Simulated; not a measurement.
# Geometry relaxation of AlRu (part 1 of 2)

System: AlRu (interface cell, 16 atoms in the cell).
Method: DFT PBEsol, scalar-relativistic, plane waves, PAW, no spin polarisation.

The structure derives from an entry of the Crystallography Open Database. It belongs to a series of runs on one base structure; here: antiphase boundary on (1 1 0), species swapped. Figures and captions count atoms from 1; the log counts them from 0 in places.

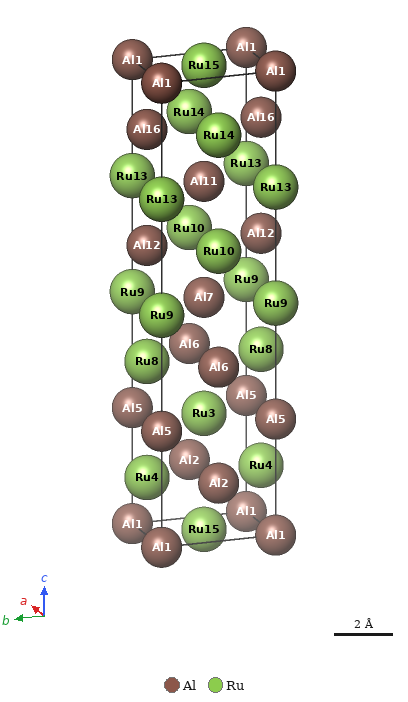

Fig. 1: The input geometry (spheres-only view of the cell of the calculation, seen at an oblique angle; atoms are numbered from 1 in the order of the input).

Input:
```yaml
crystal:
  lattice:
    - [2.9764078238, 0.0, 0.0]
    - [0.0, 4.2092763115, 0.0]
    - [0.0, 0.0, 16.8371052461]
  atoms:
    - { symbol: Al, position: [0.0, 0.0, 0.0] }
    - { symbol: Al, position: [0.0, 0.5, 0.125] }
    - { symbol: Ru, position: [0.5, 0.5, 0.25] }
    - { symbol: Ru, position: [0.5, 0.0, 0.125] }
    - { symbol: Al, position: [0.0, 0.0, 0.25] }
    - { symbol: Al, position: [0.0, 0.5, 0.375] }
    - { symbol: Al, position: [0.5, 0.5, 0.5] }
    - { symbol: Ru, position: [0.5, 1.0, 0.375] }
    - { symbol: Ru, position: [0.0, 0.0, 0.5] }
    - { symbol: Ru, position: [0.0, 0.5, 0.625] }
    - { symbol: Al, position: [0.5, 0.5, 0.75] }
    - { symbol: Al, position: [0.5, 0.0, 0.625] }
    - { symbol: Ru, position: [0.0, 0.0, 0.75] }
    - { symbol: Ru, position: [0.0, 0.5, 0.875] }
    - { symbol: Ru, position: [0.5, 0.5, 0.0] }
    - { symbol: Al, position: [0.5, 0.0, 0.875] }
basis:
  ecutwfc: 420
kpoints:
  mp_grid: { grid: [12, 8, 2] }
hamiltonian:
  xc: pbesol
scf:
  occupations: { method: gaussian, width: 0.1 }
output:
  forces: true
  stress: true
  eigenvalues: true
  populations: true
  write_density: true
  write_potential: true
  elf: true
  volumetric_format: npy
relax:
  adjacent_minimum: "off"
  f_tol: 0.02
  max_steps: 45
  cell: { fix: [a, b, alpha, beta, gamma], stress_tol: 0.1 }
```

Launched with:
```bash
dft run input.yaml --threads 2 --pin off --max-ram 5120MiB --backend cpu --events-out ev --progress --plain --runs-dir out
```

What the program printed:
```
Engine: dft, aarch64-unknown-linux-gnu
Pseudopotentials: kind: paw
Pseudopotential: Al, paw, valence charge 3, recommended cutoff 420 eV (normal), Al.paw
Pseudopotential: Ru, paw, valence charge 16, recommended cutoff 420 eV (normal), Ru.paw
Functional definition: PBEsol
  exchange = pbesol_x
  correlation = pbesol_c
Crystal: 16 atoms, lattice volume = 210.944 Å³
Basis set: ecut = 420 eV, 4075 PW (Γ), exchange–correlation on 40×60×240 points (8 copies of the dense FFT grid, shifted against one another)
Bands: 92, of which v1, the nominal top of the filled ones, is band 76 counted from 1 (75 counted from 0)
Symmetry: 16 space group operations
Space group: Imma (ITA 74), of the structure as read, at distance tolerance 6.0e-5 Å
k-points: 70 of 192
Non-local potential: Al, projectors of the file, l = 0: 2, l = 1: 2, l = 2: 1
Non-local potential: Ru, projectors of the file, l = 0: 3, l = 1: 2, l = 2: 2, l = 3: 1
PAW form: soft (Blöchl's): semilocal exchange-correlation on the pseudo side does not see the compensation charge
PAW frozen core: Al, regenerated for the run's functional, and the local potential with it (the file was generated under x = pbe(κ = 0.804, μ = 0.2195149727645171), c = pbe(β = 0.06672455060314922))
PAW frozen core: Ru, regenerated for the run's functional, and the local potential with it (the file was generated under x = pbe(κ = 0.804, μ = 0.2195149727645171), c = pbe(β = 0.06672455060314922))
PAW one-centre angular grid: Al, 110 points (default); XC on 64 Gauss nodes
PAW one-centre angular grid: Ru, 590 points (default); XC on 64 Gauss nodes
Initial density: superposition of atomic densities (neutral atoms: chi_scale 0, normalization atom), corrected by the library's trained network
Initial wavefunctions: pseudopotential atomic-orbital guess
Functional: x = pbesol(κ = 0.804, μ = 0.12345679012345678), c = pbesol(β = 0.046)
SCF iter   1: F=—  HF=-50736.972464 eV  |F-HF|=—  |Δ(HF+E_count)|=         —  Δρ=1.02e-2  dr2=3.19e-1  ethr=1.77e-3  ⟨swp⟩=6.8  Hψ=24226  notcnv=0  defer=65
preconditioner: auto → Kerker (q_TF=auto, 2.583 Å⁻¹)  [metal: Δε(μ)=0.019 eV  Ē_g=5.875 eV  σ=0.100 eV  W_gap=0.11  n_scr=48 (ndim 8)  ℏωp=24.0 eV  f_vac=0.000  D(μ)=9.68/eV (n_scr^D=90)]
SCF iter   2: F=—  HF=-50736.939014 eV  |F-HF|=—  |Δ(HF+E_count)|=   3.35e-2  Δρ=4.67e-3  dr2=8.23e-2  ethr=2.10e-4  ⟨swp⟩=1.0  Hψ=7420  notcnv=0  defer=100
SCF iter   3: F=—  HF=-50736.930235 eV  |F-HF|=—  |Δ(HF+E_count)|=   8.78e-3  Δρ=7.38e-4  dr2=3.23e-3  ethr=5.42e-5  ⟨swp⟩=2.2  Hψ=8042  notcnv=0  defer=100
SCF iter   4: F=—  HF=-50736.929899 eV  |F-HF|=—  |Δ(HF+E_count)|=   3.36e-4  Δρ=1.91e-4  dr2=3.39e-4  ethr=2.12e-6  ⟨swp⟩=2.3  Hψ=10690  notcnv=0  defer=100
SCF iter   5: F=—  HF=-50736.929890 eV  |F-HF|=—  |Δ(HF+E_count)|=   8.99e-6  Δρ=4.34e-5  dr2=7.13e-6  ethr=2.23e-7  ⟨swp⟩=1.4  Hψ=6423  notcnv=0  defer=100
SCF iter   6: F=—  HF=-50736.929708 eV  |F-HF|=—  |Δ(HF+E_count)|=   1.82e-4  Δρ=1.16e-5  dr2=4.47e-7  ethr=4.69e-9  ⟨swp⟩=2.1  Hψ=10103  notcnv=0  defer=102
SCF iter   7: F=-50736.929708 eV  HF=-50736.929708 eV  |F-HF|=1.88e-8  |Δ(HF+E_count)|=   6.61e-8  Δρ=2.71e-6  dr2=2.39e-8  ethr=6.58e-11  ⟨swp⟩=13.2  Hψ=42120  notcnv=0
SCF 1 converged in 7 iterations: F = -50736.929708 eV  dr2 = 2.39e-8
  greatest PAW one-centre occupation: 0.999 electrons in one spin orbital (limit 2), on the Ru atom at site 12 (counted from 0), in its partial waves of l = 0
relax step   1: F+E_penalty+E_count = -50736.92970792 eV  Δ(F+E_penalty+E_count) = +0.000e0 eV  max|allowed force component| = 1.565e0 eV/Å  Δτ_max = 0.0000 Å  P = +1.920 GPa  Ω = 210.944 Å³  fix = [a, b, alpha, beta, gamma]  reactions: a +2.097, b -3.792 GPa  (7 SCF iters, dr2 threshold 1.00e-7 eV, accepted)
Crystal: 16 atoms, lattice volume = 215.303 Å³
Basis set: ecut = 420 eV, 4147 PW (Γ), exchange–correlation on 40×60×240 points (8 copies of the dense FFT grid, shifted against one another)
Initial density: handed on by an earlier stage of this run
Initial wavefunctions: those handed on with the density
iter 1 solved again at ethr=5.43e-4 eV; its pass at ethr=3.10e-3 eV (dr2=8.25e-1 eV) is discarded
SCF iter   1: F=—  HF=-50737.447661 eV  |F-HF|=—  |Δ(HF+E_count)|=         —  Δρ=9.32e-3  dr2=8.27e-1  ethr=5.43e-4  ⟨swp⟩=1.5  Hψ=29696  notcnv=0
preconditioner: auto → Kerker (q_TF=auto, 2.574 Å⁻¹)  [metal: Δε(μ)=0.029 eV  Ē_g=5.796 eV  σ=0.100 eV  W_gap=0.16  n_scr=54 (ndim 8)  ℏωp=23.7 eV  f_vac=0.000  D(μ)=8.13/eV (n_scr^D=66)]
SCF iter   2: F=—  HF=-50737.402771 eV  |F-HF|=—  |Δ(HF+E_count)|=   4.49e-2  Δρ=4.67e-3  dr2=3.05e-1  ethr=5.43e-4  ⟨swp⟩=1.0  Hψ=6440  notcnv=0
SCF iter   3: F=—  HF=-50737.376539 eV  |F-HF|=—  |Δ(HF+E_count)|=   2.62e-2  Δρ=9.40e-4  dr2=1.36e-2  ethr=2.01e-4  ⟨swp⟩=1.0  Hψ=6440  notcnv=0
SCF iter   4: F=—  HF=-50737.374973 eV  |F-HF|=—  |Δ(HF+E_count)|=   1.57e-3  Δρ=2.56e-4  dr2=4.06e-4  ethr=8.92e-6  ⟨swp⟩=2.1  Hψ=8904  notcnv=0
SCF iter   5: F=—  HF=-50737.374750 eV  |F-HF|=—  |Δ(HF+E_count)|=   2.23e-4  Δρ=8.85e-5  dr2=1.88e-5  ethr=2.67e-7  ⟨swp⟩=2.1  Hψ=10889  notcnv=0
SCF iter   6: F=-50737.374744 eV  HF=-50737.374745 eV  |F-HF|=9.34e-7  |Δ(HF+E_count)|=   4.90e-6  Δρ=1.92e-5  dr2=1.28e-6  ethr=1.05e-9  ⟨swp⟩=12.5  Hψ=50467  notcnv=0
SCF 2 converged in 6 iterations: F = -50737.374744 eV  dr2 = 1.28e-6
  Residual-converged pass: ⟨swp⟩=1.0  Hψ=6721  notcnv=0  max |occ|·‖R‖ = 7.1e-9 eV (tolerance 1.0e-8 eV)  dr2=1.28e-6  dr2_onsite=7.60e-8  max |Δocc| = 2.7e-10
relax step   2: F+E_penalty+E_count = -50737.37474440 eV  Δ(F+E_penalty+E_count) = -4.450e-1 eV  max|allowed force component| = 5.236e-1 eV/Å  Δτ_max = 0.0818 Å  P = -2.311 GPa  Ω = 215.303 Å³  energy of the carried Pulay correction = -1.428e-3 eV  fix = [a, b, alpha, beta, gamma]  reactions: a -1.098, b -5.141 GPa  (6 SCF iters, dr2 threshold 1.60e-6 eV, accepted)
Crystal: 16 atoms, lattice volume = 215.523 Å³
Basis set: ecut = 420 eV, 4179 PW (Γ), exchange–correlation on 40×60×240 points (8 copies of the dense FFT grid, shifted against one another)
iter 1 solved again at ethr=9.32e-5 eV; its pass at ethr=3.10e-3 eV (dr2=1.42e-1 eV) is discarded
SCF iter   1: F=—  HF=-50737.451339 eV  |F-HF|=—  |Δ(HF+E_count)|=         —  Δρ=4.44e-3  dr2=1.40e-1  ethr=9.32e-5  ⟨swp⟩=1.6  Hψ=21150  notcnv=0
preconditioner: auto → Kerker (q_TF=auto, 2.574 Å⁻¹)  [metal: Δε(μ)=0.026 eV  Ē_g=5.797 eV  σ=0.100 eV  W_gap=0.15  n_scr=54 (ndim 8)  ℏωp=23.7 eV  f_vac=0.000  D(μ)=8.11/eV (n_scr^D=58)]
SCF iter   2: F=—  HF=-50737.444851 eV  |F-HF|=—  |Δ(HF+E_count)|=   6.49e-3  Δρ=2.26e-3  dr2=4.96e-2  ethr=9.20e-5  ⟨swp⟩=1.0  Hψ=6440  notcnv=0
SCF iter   3: F=—  HF=-50737.440949 eV  |F-HF|=—  |Δ(HF+E_count)|=   3.90e-3  Δρ=3.71e-4  dr2=2.12e-3  ethr=3.26e-5  ⟨swp⟩=1.0  Hψ=6440  notcnv=0
SCF iter   4: F=—  HF=-50737.440724 eV  |F-HF|=—  |Δ(HF+E_count)|=   2.25e-4  Δρ=1.01e-4  dr2=7.04e-5  ethr=1.40e-6  ⟨swp⟩=1.9  Hψ=7778  notcnv=0
SCF iter   5: F=—  HF=-50737.440518 eV  |F-HF|=—  |Δ(HF+E_count)|=   2.06e-4  Δρ=2.40e-5  dr2=2.04e-6  ethr=4.63e-8  ⟨swp⟩=2.1  Hψ=8961  notcnv=0
SCF iter   6: F=-50737.440518 eV  HF=-50737.440518 eV  |F-HF|=6.95e-8  |Δ(HF+E_count)|=   3.64e-7  Δρ=8.19e-6  dr2=1.10e-7  ethr=1.05e-9  ⟨swp⟩=11.1  Hψ=46233  notcnv=0
SCF 3 converged in 6 iterations: F = -50737.440518 eV  dr2 = 1.10e-7
relax step   3: F+E_penalty+E_count = -50737.44051771 eV  Δ(F+E_penalty+E_count) = -6.577e-2 eV  max|allowed force component| = 1.302e-1 eV/Å  Δτ_max = 0.0343 Å  P = -2.056 GPa  Ω = 215.523 Å³  energy of the carried Pulay correction = -1.500e-3 eV  fix = [a, b, alpha, beta, gamma]  reactions: a -1.058, b -5.053 GPa  (6 SCF iters, dr2 threshold 1.60e-6 eV, accepted)
Crystal: 16 atoms, lattice volume = 215.679 Å³
iter 1 solved again at ethr=5.42e-6 eV; its pass at ethr=3.10e-3 eV (dr2=8.24e-3 eV) is discarded
SCF iter   1: F=—  HF=-50737.447008 eV  |F-HF|=—  |Δ(HF+E_count)|=         —  Δρ=1.36e-3  dr2=8.32e-3  ethr=5.42e-6  ⟨swp⟩=1.5  Hψ=20622  notcnv=0
preconditioner: auto → Kerker (q_TF=auto, 2.574 Å⁻¹)  [metal: Δε(μ)=0.003 eV  Ē_g=5.789 eV  σ=0.100 eV  W_gap=0.01  n_scr=54 (ndim 8)  ℏωp=23.7 eV  f_vac=0.000  D(μ)=8.15/eV (n_scr^D=66)]
SCF iter   2: F=—  HF=-50737.446326 eV  |F-HF|=—  |Δ(HF+E_count)|=   6.82e-4  Δρ=7.37e-4  dr2=3.03e-3  ethr=5.42e-6  ⟨swp⟩=1.0  Hψ=6440  notcnv=0
SCF iter   3: F=—  HF=-50737.445913 eV  |F-HF|=—  |Δ(HF+E_count)|=   4.13e-4  Δρ=1.17e-4  dr2=1.10e-4  ethr=1.99e-6  ⟨swp⟩=2.3  Hψ=9210  notcnv=0
SCF iter   4: F=—  HF=-50737.445692 eV  |F-HF|=—  |Δ(HF+E_count)|=   2.21e-4  Δρ=3.50e-5  dr2=1.56e-5  ethr=7.27e-8  ⟨swp⟩=2.0  Hψ=9348  notcnv=0
SCF iter   5: F=—  HF=-50737.445690 eV  |F-HF|=—  |Δ(HF+E_count)|=   1.50e-6  Δρ=1.21e-5  dr2=1.18e-6  ethr=1.03e-8  ⟨swp⟩=1.1  Hψ=6503  notcnv=0
SCF iter   6: F=-50737.445690 eV  HF=-50737.445690 eV  |F-HF|=2.18e-8  |Δ(HF+E_count)|=   1.49e-7  Δρ=3.61e-6  dr2=3.10e-8  ethr=6.97e-10  ⟨swp⟩=9.7  Hψ=43110  notcnv=0
SCF 4 converged in 6 iterations: F = -50737.445690 eV  dr2 = 3.10e-8
relax step   4: F+E_penalty+E_count = -50737.44569008 eV  Δ(F+E_penalty+E_count) = -5.172e-3 eV  max|allowed force component| = 2.148e-2 eV/Å  Δτ_max = 0.0132 Å  P = -2.009 GPa  Ω = 215.679 Å³  energy of the carried Pulay correction = -1.550e-3 eV  fix = [a, b, alpha, beta, gamma]  reactions: a -1.097, b -5.039 GPa  (6 SCF iters, dr2 threshold 1.06e-6 eV, accepted)
Crystal: 16 atoms, lattice volume = 215.750 Å³
iter 1 solved again at ethr=1.42e-7 eV; its pass at ethr=3.10e-3 eV (dr2=2.15e-4 eV) is discarded
SCF iter   1: F=—  HF=-50737.446032 eV  |F-HF|=—  |Δ(HF+E_count)|=         —  Δρ=2.89e-4  dr2=2.22e-4  ethr=1.42e-7  ⟨swp⟩=2.6  Hψ=24312  notcnv=0
preconditioner: auto → Kerker (q_TF=auto, 2.574 Å⁻¹)  [metal: Δε(μ)=0.004 eV  Ē_g=5.785 eV  σ=0.100 eV  W_gap=0.02  n_scr=54 (ndim 8)  ℏωp=23.7 eV  f_vac=0.000  D(μ)=8.22/eV (n_scr^D=66)]
SCF iter   2: F=—  HF=-50737.446015 eV  |F-HF|=—  |Δ(HF+E_count)|=   1.67e-5  Δρ=1.57e-4  dr2=6.89e-5  ethr=1.42e-7  ⟨swp⟩=1.0  Hψ=6440  notcnv=0
SCF iter   3: F=—  HF=-50737.446018 eV  |F-HF|=—  |Δ(HF+E_count)|=   2.82e-6  Δρ=2.11e-5  dr2=1.82e-6  ethr=4.53e-8  ⟨swp⟩=2.0  Hψ=8913  notcnv=0
SCF iter   4: F=—  HF=-50737.445778 eV  |F-HF|=—  |Δ(HF+E_count)|=   2.39e-4  Δρ=5.65e-6  dr2=9.72e-8  ethr=1.20e-9  ⟨swp⟩=2.0  Hψ=9621  notcnv=0
iter 5 did not close the SCF: its close was put off for the readings that it lacked (scf_convergence_deferred on its scf_iter line)
SCF iter   5: F=-50737.445778 eV  HF=-50737.445778 eV  |F-HF|=5.94e-9  |Δ(HF+E_count)|=   2.38e-8  Δρ=1.40e-6  dr2=7.47e-9  ethr=6.39e-11  ⟨swp⟩=2.1  Hψ=10154  notcnv=0
SCF iter   6: F=-50737.445778 eV  HF=-50737.445778 eV  |F-HF|=2.91e-10  |Δ(HF+E_count)|=   2.36e-9  Δρ=4.13e-7  dr2=3.70e-10  ethr=4.91e-12  ⟨swp⟩=4.8  Hψ=34000  notcnv=0
SCF 5 converged in 6 iterations: F = -50737.445778 eV  dr2 = 3.70e-10
relax step   5: F+E_penalty+E_count = -50737.44577846 eV  Δ(F+E_penalty+E_count) = -8.838e-5 eV  max|allowed force component| = 4.187e-3 eV/Å  Δτ_max = 0.0018 Å  P = -2.072 GPa  Ω = 215.750 Å³  energy of the carried Pulay correction = -1.573e-3 eV  fix = [a, b, alpha, beta, gamma]  reactions: a -1.158, b -5.046 GPa  (6 SCF iters, accepted)
Initial wavefunctions: pseudopotential atomic-orbital guess (no wavefunctions were taken with the density)
iter 1 solved again at ethr=1.68e-7 eV; its pass at ethr=3.10e-3 eV (dr2=2.55e-4 eV) is discarded
SCF iter   1: F=—  HF=-50737.447891 eV  |F-HF|=—  |Δ(HF+E_count)|=         —  Δρ=6.29e-5  dr2=7.95e-7  ethr=1.68e-7  ⟨swp⟩=3.0  Hψ=39623  notcnv=0
preconditioner: auto → Kerker (q_TF=auto, 2.574 Å⁻¹)  [metal: Δε(μ)=0.005 eV  Ē_g=5.785 eV  σ=0.100 eV  W_gap=0.03  n_scr=54 (ndim 8)  ℏωp=23.7 eV  f_vac=0.000  D(μ)=8.22/eV (n_scr^D=66)]
SCF iter   2: F=—  HF=-50737.447678 eV  |F-HF|=—  |Δ(HF+E_count)|=   2.14e-4  Δρ=3.17e-5  dr2=1.69e-7  ethr=5.23e-10  ⟨swp⟩=2.0  Hψ=11638  notcnv=0
SCF iter   3: F=—  HF=-50737.447678 eV  |F-HF|=—  |Δ(HF+E_count)|=   7.23e-9  Δρ=3.90e-6  dr2=3.35e-9  ethr=1.11e-10  ⟨swp⟩=3.0  Hψ=11860  notcnv=0
iter 4 did not close the SCF: its close was put off for the readings that it lacked (scf_convergence_deferred on its scf_iter line)
SCF iter   4: F=-50737.447678 eV  HF=-50737.447678 eV  |F-HF|=1.24e-10  |Δ(HF+E_count)|=   1.70e-9  Δρ=4.19e-7  dr2=2.64e-10  ethr=2.21e-12  ⟨swp⟩=2.0  Hψ=11761  notcnv=0
iter 5 did not close the SCF: its close was put off for the readings that it lacked (scf_convergence_deferred on its scf_iter line)
SCF iter   5: F=-50737.447678 eV  HF=-50737.447678 eV  |F-HF|=2.91e-11  |Δ(HF+E_count)|=  1.46e-11  Δρ=6.02e-8  dr2=3.66e-11  ethr=1.00e-12  ⟨swp⟩=1.0  Hψ=6440  notcnv=0
iter 6 did not close the SCF: its close was put off for the readings that it lacked (scf_convergence_deferred on its scf_iter line)
SCF iter   6: F=-50737.447678 eV  HF=-50737.447678 eV  |F-HF|=0.00e0  |Δ(HF+E_count)|=    0.00e0  Δρ=1.57e-8  dr2=2.07e-12  ethr=1.00e-12  ⟨swp⟩=1.0  Hψ=6440  notcnv=0
iter 7 did not close the SCF: its close was put off for the readings that it lacked (scf_convergence_deferred on its scf_iter line)
SCF iter   7: F=-50737.447678 eV  HF=-50737.447678 eV  |F-HF|=7.28e-12  |Δ(HF+E_count)|=    0.00e0  Δρ=5.77e-9  dr2=7.31e-14  ethr=1.00e-12  ⟨swp⟩=1.0  Hψ=6440  notcnv=0
SCF iter   8: F=-50737.447678 eV  HF=-50737.447678 eV  |F-HF|=7.28e-12  |Δ(HF+E_count)|=  7.28e-12  Δρ=1.68e-9  dr2=3.69e-15  ethr=1.00e-12  ⟨swp⟩=2.5  Hψ=19115  notcnv=0
SCF 6 converged in 8 iterations: F = -50737.447678 eV  dr2 = 3.69e-15
relax step   6: F+E_penalty+E_count = -50737.44767777 eV  Δ(F+E_penalty+E_count) = -1.899e-3 eV  max|allowed force component| = 4.233e-3 eV/Å  Δτ_max = 0.0000 Å  P = -2.063 GPa  Ω = 215.750 Å³  fix = [a, b, alpha, beta, gamma]  reactions: a -1.153, b -5.045 GPa  stress off target by 9.31e-3 GPa on what of the cell is left free  SCF on the basis re-selected at this cell (its energy is not comparable with the rows above)  (8 SCF iters)
```

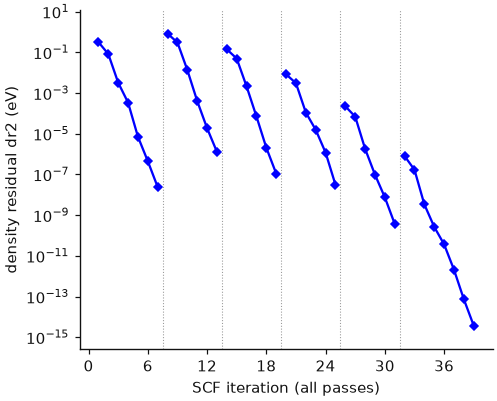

Fig. 2: Convergence of the self-consistent field: density residual dr2 against the SCF iteration. The dotted lines part the SCF passes of the relaxation: geometry steps, rejected trials and re-solves on a re-selected basis. The 6 passes take 6 to 8 iterations each, 39 in all.

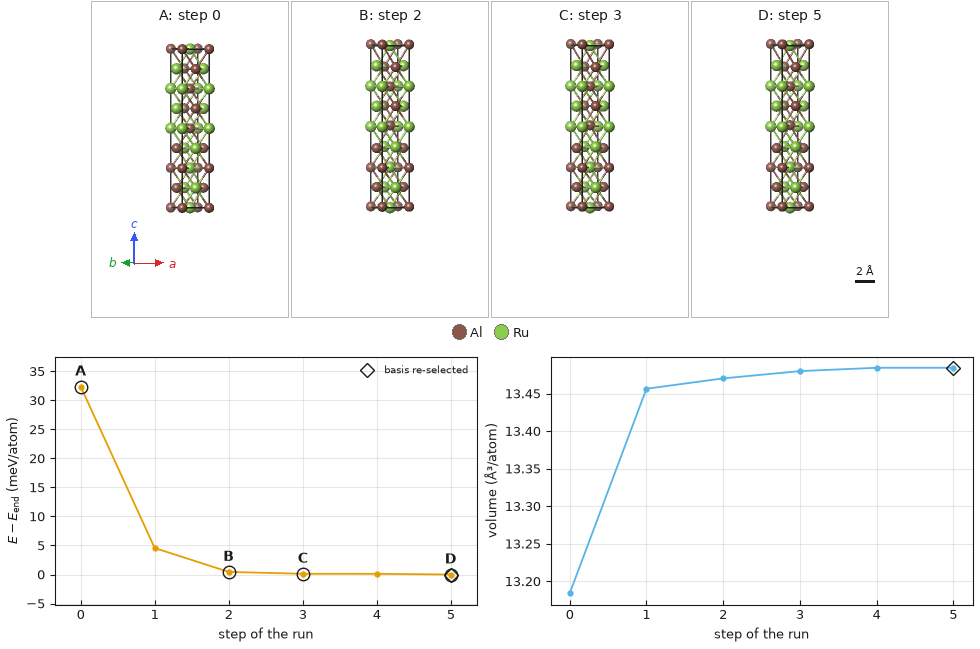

Fig. 3: Frames of the relaxation (ball-and-stick view of the cell of the calculation, seen at an oblique angle) above the curves, on which the letters mark them (the first geometry is step 0 here and step 1 in the log).

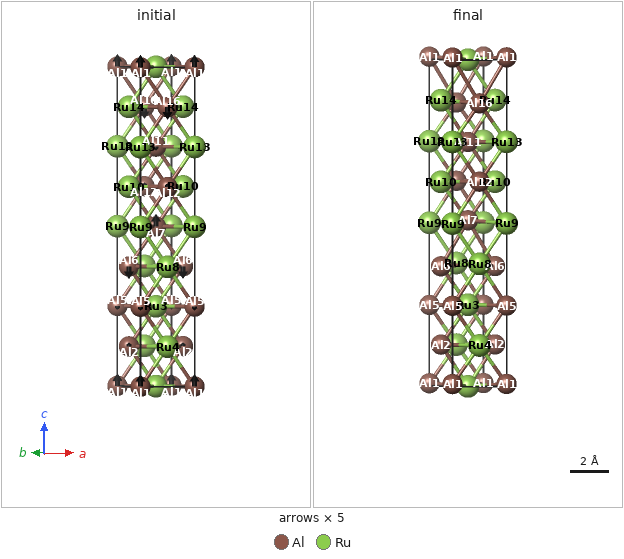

Fig. 4: Before (left) and after (right) the relaxation, at one scale (ball-and-stick view of the cell of the calculation, seen at an oblique angle). The black arrows give the displacements (without the part carried along by the change of the cell), magnified 5 times. Over 4 geometry steps the energy falls by 32.3 meV per atom. The largest force component goes from 1.6 to 0.0042 eV/Å. The pressure goes from 1.92 to −2.06 GPa. The largest moves relative to the cell, 0.13 Å, are those of Al1, Al6, Al7 and Al16. Largest moves by element: Al 0.13 Å, Ru 0.01 Å. The drawn cell changes as follows: a stays at 2.976 Å, b stays at 4.209 Å, c 16.837 → 17.221 Å (+2.3 %); the volume changes by +2.3 %. Distances before and after: Al1–Al16 2.578 → 2.841 Å, Al11–Ru14 2.578 → 2.661 Å, Al1–Ru4 2.578 → 2.520 Å, Ru14–Ru15 2.578 → 2.598 Å. A last SCF at the same geometry on a re-selected plane-wave basis shifts the energy by −0.1 meV per atom. (Atoms are counted from 1 in the order of the input.)

```
basis re-selected at this cell: Δ(F+E_penalty+E_count) = -1.899e-3 eV, ΔP = +0.009 GPa vs the last step (what re-selecting the basis moved, of the pressure what is left beyond the Pulay correction that the steps carried, after the strain that the cell walked since its last selection, with what the two solves' SCF thresholds leave and, on support functions, any second-order correction that the steps lacked; it is no measure of the basis error at this ecutwfc). This SCF's stress stands 9.31e-3 GPa from its target on what of the cell is left free (relax.cell.stress_tol is 1.00e-1 GPa) and its largest allowed force component is 4.23e-3 eV/Å (relax.f_tol is 2.00e-2 eV/Å): within both
SCF converged after 8 iterations
Free energy (F): -50737.447678 eV
Harris-Foulkes:  -50737.447678 eV  (|F-HF|=7.28e-12)
Internal energy: -50737.406567 eV  (E = F + TS)
E sigma→0 (E₀):  -50737.427122 eV
Entropy (-TS):   -0.041111 eV (-2.569 meV/atom)
Fermi energy:    16.065364 eV
```

Cost: a run of the PBEsol cell relaxation behind this (16 atoms in its input) took 4.9 min of wall time on 2 threads of Intel Xeon Platinum 8259CL (Skylake/Cascade Lake), with a peak memory of 1.3 GiB. The host was shared with other jobs. The program was a development build.
